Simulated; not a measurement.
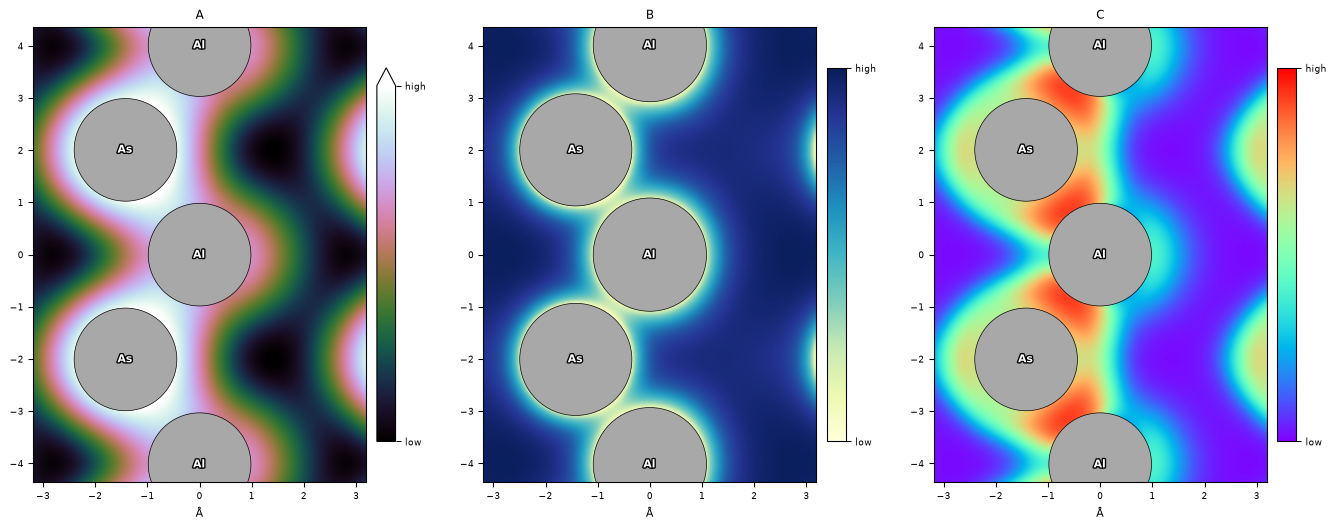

AlAs: 3 fields on the (101) plane of the conventional cell, with unlabelled colour scales. Grey discs cover the atomic cores.

Space group F-43m.

Level of theory: DFT, PBEsol, PAW with the program's default frozen-core files, scalar-relativistic.

Q: The panels show electron localisation function, electrostatic potential energy of an electron and valence pseudo-density in some order. Assign them.

A: Panel A: valence pseudo-density. Panel B: electrostatic potential energy of an electron (low next to the atoms, rising into the space between them). Panel C: electron localisation function. From the grid: Al–As (2.46 Å): the density is about 0.47 e/Å³ at the midpoint; the ELF peaks at about 0.90 between the atoms (a covalent bond).

The run behind this (2 atoms in its input) took 4.6 s of wall time on one thread of Arm Neoverse V2, with a peak memory of 0.36 GiB. The host was shared, so the time is rough. The program was a development build.
